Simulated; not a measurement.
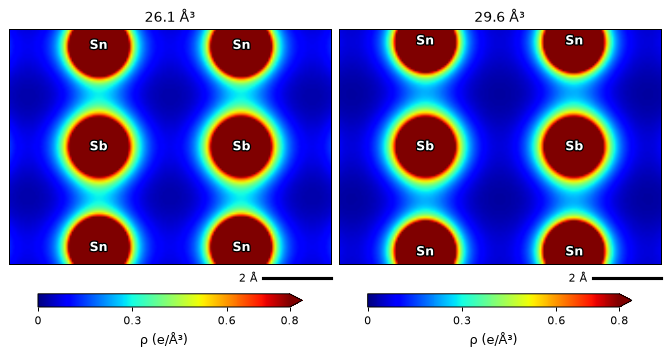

SnSb. The valence charge density (pseudo) of cells scaled evenly to different volumes (given per atom above each panel), on the (11̄0) plane of each (indices in the axes of the cell below), at one length scale and on one colour scale.

Computed without spin polarisation.

These are results of an electronic-structure code, DFT PBE, scalar-relativistic, plane waves, PAW, not measurements.

The density is the valence pseudo-density of a PAW calculation; it isn't the true density close to the nuclei.

The largest cell:

```
Sn Sb
1.0
     0.00000    3.09516    3.09516
     3.09516    0.00000    3.09516
     3.09516    3.09516    0.00000
Sn Sb
1 1
Cartesian
  0.0000 0.0000 0.0000
  3.0952 3.0952 3.0952
```

| volume (Å³/atom) | Sn–Sb contact in the plane (Å) | ρ at its midpoint (e/Å³) | pressure (GPa) | 
| --- | --- | --- | --- |
| 26.09 | 2.966 | 0.290 | 8.9 | 
| 27.87 | 3.032 | ? | ? | 
| 29.65 | 3.095 | 0.241 | 0.0 | 

> Estimate the missing row, and compare with the calculation.

Over the known rows ln ρ falls by 1.43 per Å of Sn–Sb distance (the line through the two), which gives 0.264 e/Å³ at 3.032 Å; the calculation gives 0.264 e/Å³. For the pressure, a straight line in volume between the neighbouring rows gives 4.4 GPa; the calculation gives 3.6, lower because pressure rises ever faster on compression.

Timing: 3 timed runs behind this (PBE single point; inputs of 2 atoms) needed 4.9 to 22 s of wall time each, on one thread (processor not recorded). Launch command: `dft run input.yaml --threads 1 --pin off --max-ram 2560MiB --backend cpu --events-out ev --progress --plain --runs-dir out`. The program was a development build.
